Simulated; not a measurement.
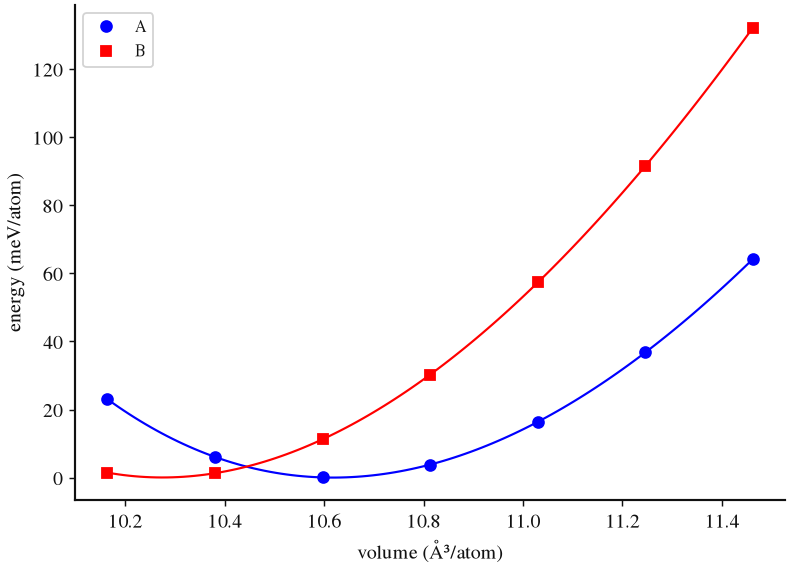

The figure compares two calculations of the energy against volume, each curve from its own zero. The first is for TaN, space group Fm-3m (No. 225).

The cell holds 2 atoms.

Computed with an electronic-structure code: plane-wave DFT, no spin polarisation; energies at scaled volumes of the given cell, shape and fractions fixed, counted from the fit's minimum, third-order Birch-Murnaghan fit. Level: LDA.

| setting | value |
| --- | --- |
| k mesh | 10×10×10 |
| occupations | Fermi–Dirac |
| smearing width | 0.05 eV |
| potentials | built-in PAW |
| wave cutoff | 420 eV |
| density cutoff | 1680 eV |

In the second, the level changes from LDA to r2SCAN. The second calculation uses wave cutoff 500.0 eV.

Which of A and B is the second calculation, and what did the change do?

A. The equilibrium volume rises from 10.28 to 10.62 Å³/atom (+3.3 %) and the bulk modulus falls from 377 to 352 GPa (−6.6 %).

V0 and the bulk modulus come from third-order Birch–Murnaghan fits.

Run times: 16 timed runs behind this (inputs of 2 atoms) needed 0.91 to 13 s of wall time each (median 1.8 s), on 2 threads of Arm Neoverse V1. Of these: LDA single point (7 runs), 0.91 to 1.2 s each; r2SCAN equation of state, 13 s. This isn't a like-for-like benchmark. The hosts were shared with other jobs. The program was a development build.
